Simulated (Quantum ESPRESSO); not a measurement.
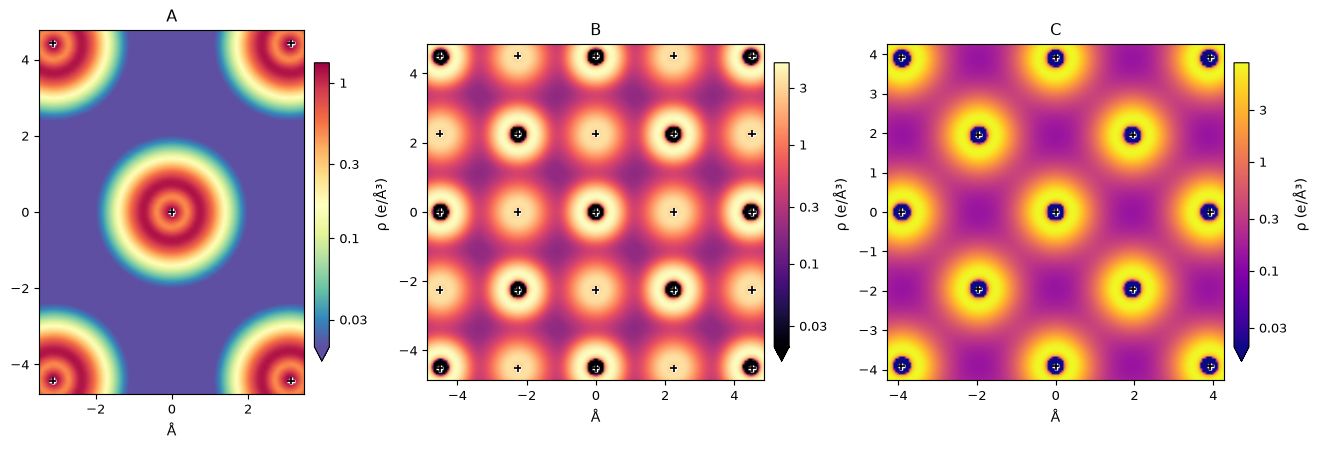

The valence electron density of 3 systems, each on a plane through atoms (crosses mark nuclei in the plane).

Theory: Kohn-Sham DFT of a periodic cell, PBEsol, GBRV 1.5 PBEsol in Quantum ESPRESSO 7.5.

System 1: Cs, the (11̄0) plane of the conventional cell. Space group Im-3m; a cell that goes back to a database of computed crystals (as listed there, or changed since), not necessarily the ambient phase.

System 2: Pt, the (010) plane of the conventional cell. Space group Fm-3m.

```
Pt
1.0
     3.92180    0.00000    0.00000
     0.00000    3.92180    0.00000
     0.00000    0.00000    3.92180
Pt
4
Direct
  0.00000 0.00000 0.00000
  0.50000 0.50000 0.00000
  0.50000 0.00000 0.50000
  0.00000 0.50000 0.50000
```

System 3: HfN, the (001) plane of the conventional cell. Space group Fm-3m; computed pressure about −3 GPa in this cell.

```yaml
crystal:
  lattice:
    - [4.51200, 0.00000, 0.00000]
    - [0.00000, 4.51200, 0.00000]
    - [0.00000, 0.00000, 4.51200]
  atoms:
    - { symbol: Hf, position: [0.00000, 0.00000, 0.00000] }
    - { symbol: Hf, position: [0.50000, 0.50000, 0.00000] }
    - { symbol: Hf, position: [0.50000, 0.00000, 0.50000] }
    - { symbol: Hf, position: [0.00000, 0.50000, 0.50000] }
    - { symbol: N, position: [0.50000, 0.00000, 0.00000] }
    - { symbol: N, position: [0.00000, 0.50000, 0.00000] }
    - { symbol: N, position: [0.00000, 0.00000, 0.50000] }
    - { symbol: N, position: [0.50000, 0.50000, 0.50000] }
```

Question: Match each panel to its system.

Answer: Panel A is system 1, Cs: the plane holds Cs. Cs–Cs (5.42 Å): the density is about 0.01 e/Å³ at the midpoint. Panel B is system 3, HfN: the plane holds Hf and N. Hf–N (2.26 Å): the density is about 0.47 e/Å³ at the midpoint. Panel C is system 2, Pt: the plane holds Pt. Pt–Pt (2.77 Å): ρ is about 0.37 e/Å³ halfway.

Run times: 3 timed runs behind this (PBEsol single point) needed 6.2 to 15 s of wall time each, on 2 MPI ranks of Arm Neoverse V1 or Arm Neoverse V2. The hosts were shared, so the times are rough.
